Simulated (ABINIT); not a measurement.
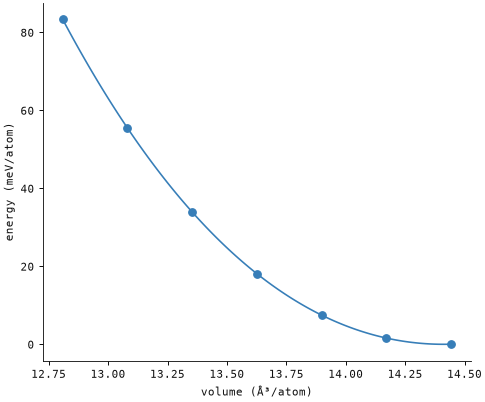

Plotted: energy against volume for BAs, space group F-43m (No. 216).

Structure:
```
As B
1.0
     0.00000    2.38850    2.38850
     2.38850    0.00000    2.38850
     2.38850    2.38850    0.00000
As B
1 1
Cartesian
  3.5827 3.5827 3.5827
  0.0000 0.0000 0.0000
```

How it was computed, with ABINIT 10.8.3: plane-wave DFT, no spin polarisation; energies at scaled volumes of the given cell, shape and fractions fixed, counted from the fit's minimum, third-order Birch-Murnaghan fit. Level: rPW86PBE.

k mesh 10×10×10; occupations Fermi–Dirac; smearing width 0.05 eV; potentials JTH PAW PBE v2.0 sp; wave cutoff 408.2 eV; program settings ecut fine grid 816.342 eV.

From this curve and the settings, what does the calculation give for the pressure at the same points?

The pressure falls from 18.33 GPa at volume 12.81 Å³/atom to −0.30 GPa at 14.44 Å³/atom, and changes sign near 14.41 Å³/atom.

```csv
volume (Å³/atom),pressure (GPa)
12.81,18.33
13.08,14.41
13.35,10.86
13.63,7.64
13.90,4.73
14.17,2.09
14.44,-0.30
```

Limits of the calculation: the fit and the printed pressures may not fully agree, or the minimum may lie near the end of the range; pressures at fixed basis lie under the slope of the energies.

Cost: the rPW86PBE equation of state behind this (2 atoms in its input) took 61 s of wall time on one thread of Arm Neoverse V1. Command: `abinit run.abi > log 2>&1`. The host was shared with other jobs.
